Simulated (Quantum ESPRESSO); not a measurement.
# Energy of Ru along an even scaling of the cell

System: Ru (2 atoms in the cell).
Method: Kohn-Sham DFT of a periodic cell, r2SCAN, SG15 PBE 1.2, no spin polarisation (Quantum ESPRESSO 7.5).

The 7 runs differ only in the geometry, by an even scaling of the cell at fixed fractional positions. The structure derives from an entry of the Crystallography Open Database.

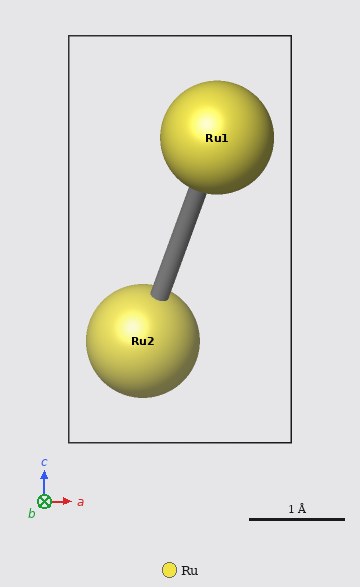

Figure 1. The structure of run 4 (ball-and-stick view of the cell of the calculation, along the b axis; atoms are numbered from 1 in the order of the input).

## Input of run 4
```
&CONTROL
  calculation = 'scf'
  prefix = 'pwscf'
  outdir = './tmp'
  pseudo_dir = './pseudo'
  tstress = .true.
  disk_io = 'nowf'
/
&SYSTEM
  ibrav = 0
  nat = 2
  ntyp = 1
  ecutwfc = 70
  nbnd = 24
  input_dft = 'r2scan'
  occupations = 'smearing'
  smearing = 'fd'
  degauss = 0.00367493
  nosym = .true.
  nr1 = 36
  nr2 = 36
  nr3 = 48
/
&ELECTRONS
  conv_thr = 1d-08
  electron_maxstep = 120
  mixing_beta = 0.5
/
ATOMIC_SPECIES
Ru   101.0700 Ru_ONCV_PBE-1.2.upf
CELL_PARAMETERS angstrom
   2.7058000000    0.0000000000    0.0000000000
  -1.3529000000    2.3432915376    0.0000000000
   0.0000000000    0.0000000000    4.2819000000
ATOMIC_POSITIONS crystal
Ru     0.6666666667    0.3333333333    0.7500000000
Ru     0.3333333333    0.6666666667    0.2500000000
K_POINTS automatic
7 7 4 0 0 0
```

Command:
```bash
OMP_NUM_THREADS=1 mpirun -n 4 pw.x -nk 4 -in pw.in > pw.out
```

Lattice vectors (Å) and fractional positions of run 4:
```
   2.705800    0.000000    0.000000
  -1.352900    2.343292    0.000000
   0.000000    0.000000    4.281900
Ru  0.666667  0.333333  0.750000
Ru  0.333333  0.666667  0.250000
```

Run 3 differs from it as follows:
```diff
-   2.7058000000    0.0000000000    0.0000000000
-  -1.3529000000    2.3432915376    0.0000000000
-   0.0000000000    0.0000000000    4.2819000000
+   2.6876397213    0.0000000000    0.0000000000
+  -1.3438198606    2.3275642749    0.0000000000
+   0.0000000000    0.0000000000    4.2531615502
```

## Results, with one run withheld

| run | volume per atom (Å³) | free energy per atom, from the lowest run given (meV) | pressure (GPa) |
| --- | --- | --- | --- |
| 1 | 12.760 | 39.23 | 20.07 |
| 2 | 13.032 | 12.69 | 11.32 |
| 3 | 13.303 | ? | ? |
| 4 | 13.575 | 0.00 | −3.37 |
| 5 | 13.846 | 10.96 | −9.54 |
| 6 | 14.118 | 31.76 | −15.01 |
| 7 | 14.389 | 61.32 | −19.88 |

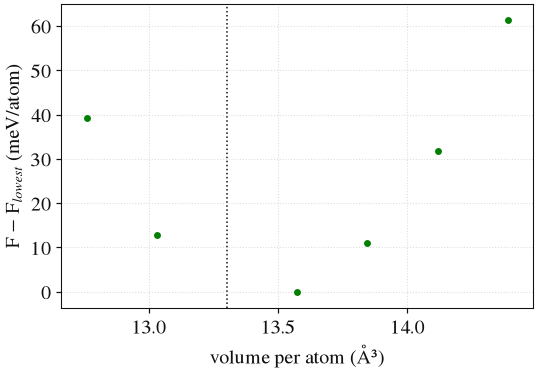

Figure 2. Free energy per atom of the runs given; the dotted line marks run 3.

Estimate the energy of run 3 from the others.

A cubic polynomial in V^(−2/3) (the Birch–Murnaghan form), fitted to the 6 runs given, misses them by at most 0.03 meV per atom. With x = V^(−2/3) − 0.17552 Å⁻², it reads F = 0.56063 − 2825.1 x + 1.0228e+06 x² + 2.0496e+06 x³ (meV per atom). At run 3 it gives 0.15 meV per atom, and the run itself gives 0.12. The slope of the fit gives a pressure −dF/dV of 3.61 GPa there, and the run prints 3.54 GPa. The two needn't agree exactly: the fit is approximate, and the printed stress carries an error of its own. The fit has its minimum at 13.441 Å³ per atom, where V d²F/dV² gives 342 GPa. Cell shape and fractional positions are held, so this is the stiffness under even scaling; the relaxed bulk modulus wasn't computed.

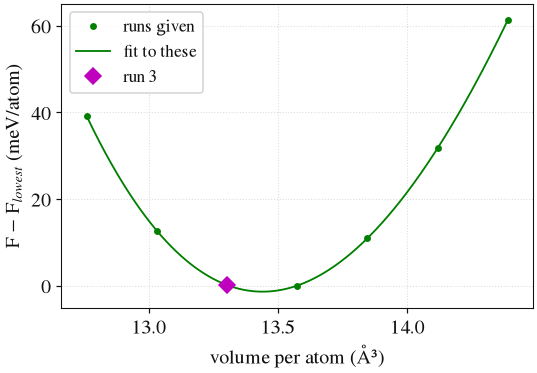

Figure 3. The fit and the withheld run.

## Some lines of the output (run 3)
```
[...]
     total energy              =    -377.18529648 Ry
     total energy              =    -377.26555891 Ry
     total energy              =    -377.26836681 Ry
     total energy              =    -377.26839921 Ry
     total energy              =    -377.26845951 Ry
     total energy              =    -377.26854281 Ry
     total energy              =    -377.26854377 Ry
     total energy              =    -377.26854391 Ry
     total energy              =    -377.26854392 Ry
     the Fermi energy is    24.4536 ev
!    total energy              =    -377.26854392 Ry
     The total energy is F=E-TS. E is the sum of the following terms:
     Computing stress (Cartesian axis) and pressure
          total   stress  (Ry/bohr**3)                   (kbar)     P=       35.42
```

Notes: Further notes kept with the run: potentials made for another functional. Points of doubt noted for this run: coarse mesh; potentials made for another functional.

Timing: 7 timed runs behind this (r2SCAN single point; inputs of 2 atoms) took 74 to 86 s of wall time each (median 79 s), on 4 MPI ranks of Arm Neoverse V1. The hosts were shared with other jobs.
